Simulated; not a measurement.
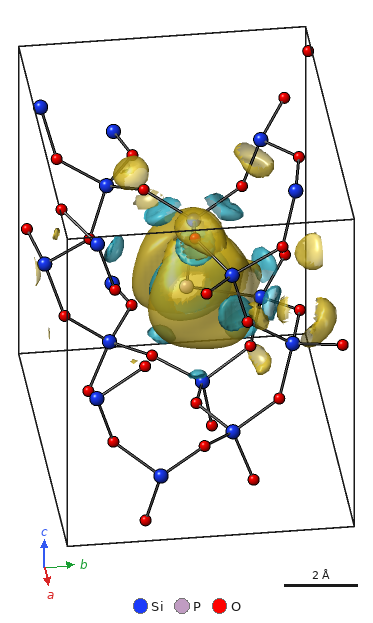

Figure. P on an oxygen site in SiO2 (48-site supercell, charge −1 at the neutral defect's positions). Change of density from the neutral defect, for each electron added, positive where density is gained: yellow surfaces at +0.01 and cyan ones at −0.01 1/Å³, in the supercell (defect at the centre) seen at an oblique angle (the regions close to the nuclei are left out). Cores are masked to 0.8 Å (Si), 0.8 Å (P) and 0.6 Å (O).

Host space group Ima2; k mesh 1×2×1, Gaussian smearing of 0.05 eV; spin-polarised; the charge is compensated by a uniform background, with no correction for the cell's size. The whole host distorts in the relaxation (its database cell isn't a minimum at this level), so more than the defect changes. The P atom has relaxed 1.2 Å away from where it was put; distances are from its end position. Periodic copies of the defect are only 8.0 Å apart, so its states may overlap. The defect started at one place with small seeded moments; other sites and spin states weren't tried.

The calculation used DFT PBE, scalar-relativistic, plane waves, PAW.

In a PAW calculation such maps are meaningful between the atoms, not at the nuclei.

**Where does the charge come from or go?**

The map is the change of the whole density, so it holds the host's screening as well as the carrier: about 65 % of it stands above the even share that like atoms far from the site hold, and about 50 % lies on the three atoms within 2.6 Å of the site, out of 48. The largest shares are on the P atom at the site (50 %).
- Shares are sums over atomic cells sized by the Bader volumes.
- The moment goes from 1.0 to 0.0 μB.
- The moment changes by about one μB, so the electron added is of one spin; this alone doesn't say whether it belongs to the defect or to a host band.

Run times: 6.3 min (charged defect), 8.9 s (perfect supercell) and 6.2 min (neutral defect), on 4 threads of Intel(R) Xeon(R) Processor @ 2.50GHz (Skylake/Cascade Lake) (shared host).
